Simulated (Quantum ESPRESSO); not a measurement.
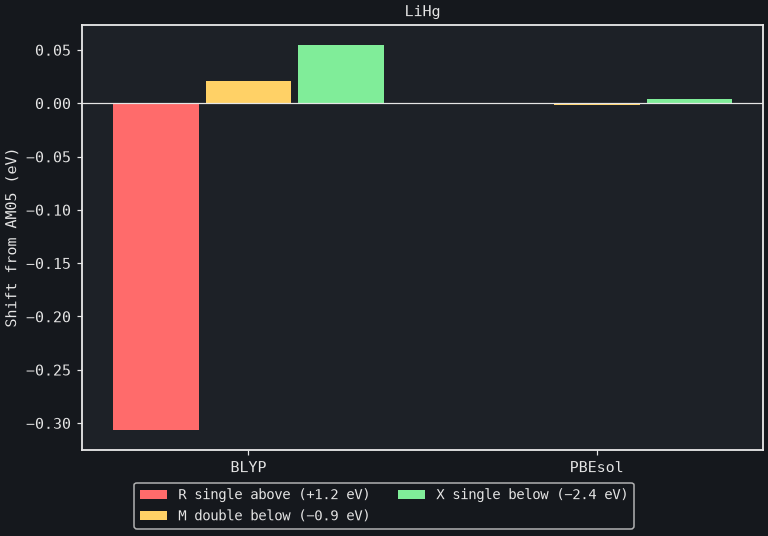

Levels near the Fermi level of CsCl-type LiHg, space group Pm-3m, 2 atoms in the cell (cubic a = 3.287 Å), a metal, by three methods on one cell, as shifts from AM05. Each level is counted from the Fermi level of its run and named by k point, degeneracy (spin aside) and side; the legend gives its AM05 energy.

### Which method departs most from AM05, and how?

BLYP: it moves R single above by −0.31 eV, M double below by +0.02 eV and X single below by +0.06 eV. At these levels the other method stays within 0.00 eV of AM05.

```csv
method,R single above (eV),M double below (eV),X single below (eV)
AM05,1.19,−0.95,−2.38
BLYP,0.88,−0.93,−2.32
PBEsol,1.19,−0.95,−2.37
```

Settings. AM05: PseudoDojo 0.4.1 SR PBE standard, 8×8×8 k mesh, 1007 eV cutoff, Fermi-Dirac smearing of 0.05 eV (Quantum ESPRESSO 7.5). BLYP: PseudoDojo 0.4.1 SR PBE standard, 8×8×8 k mesh, 1007 eV cutoff, Fermi-Dirac smearing of 0.05 eV (Quantum ESPRESSO 7.5). PBEsol: PseudoDojo 0.4.1 SR PBEsol standard, 8×8×8 k mesh, 1007 eV cutoff, Fermi-Dirac smearing of 0.05 eV (Quantum ESPRESSO). No run carries moments or holds spin-orbit coupling.

Spin-orbit coupling is left out, which matters for Hg. AM05 and BLYP: the potentials were made for another functional. The Fermi levels are those of this mesh and smearing.

Wall-clock times with 2 atoms in the input: BLYP single point, 20 s on one thread of Arm Neoverse V1; PBEsol single point, 22 s on one thread of Arm Neoverse V1; AM05 band structure, 31 s on one thread of Arm Neoverse V2. Each time covers all that its run computed. The hosts were shared, so the times are rough.
